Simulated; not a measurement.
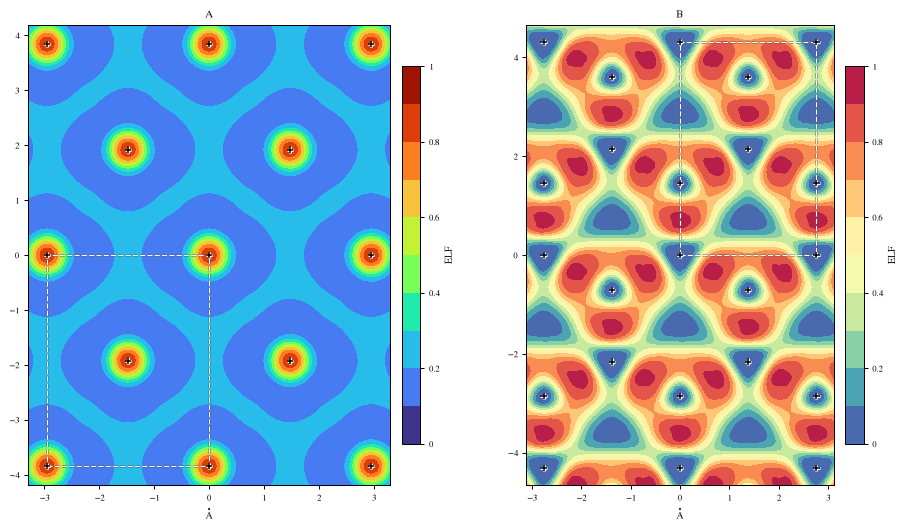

The electron localisation function of 2 systems, each on a plane through atoms (crosses mark nuclei in the plane).

Theory: DFT LDA, scalar-relativistic, plane waves, PAW.

System 1: Cu, the (011) plane of the conventional cell. Space group I4/mmm; a cell that goes back to a database of computed crystals (as listed there, or changed since), not necessarily the ambient phase; computed pressure about 5 GPa in this cell; computed without spin polarisation; PAW files of the earlier set (soft_1).

System 2: BN, the (001) plane of the conventional cell. Space group Cmcm; changed on purpose from its base cell (normal strain along x +0.1100, normal strain along z -0.0733); computed pressure about −31 GPa in this cell; PAW files of the earlier set (soft_1).

```
CELL_PARAMETERS angstrom
2.76207 0.00000 0.00000
0.00000 4.30995 0.00000
0.00000 0.00000 6.01917
ATOMIC_POSITIONS crystal
B 0.00000 0.35553 0.25000
B 0.50000 0.85553 0.25000
B 0.50000 0.14447 0.75000
B 0.00000 0.64447 0.75000
N 0.00000 0.30733 0.75000
N 0.50000 0.80733 0.75000
N 0.50000 0.19267 0.25000
N 0.00000 0.69267 0.25000
```

Match each panel to its system.

Panel A is system 1, Cu: the plane holds Cu. Cu–Cu (2.42 Å): the ELF is about 0.20 at the midpoint; no localised pair shows between them. Panel B is system 2, BN: the plane holds B and N. B–N (1.45 Å): the ELF peaks at about 0.95 between the atoms; a shared but strongly polarised pair.

Wall time of the runs: LDA single point, 5.9 s on one thread of AMD EPYC 9R45 (Zen 5); LDA relaxation (4 atoms), 9.8 s on one thread of Intel Xeon 6975P-C (Granite Rapids). Launch command: `dft run input.yaml --threads 1 --pin off --max-ram 2048MiB --backend cpu --events-out ev --progress --plain --runs-dir out`. Each time covers all that its run computed. The hosts were shared, and the program was a development build.
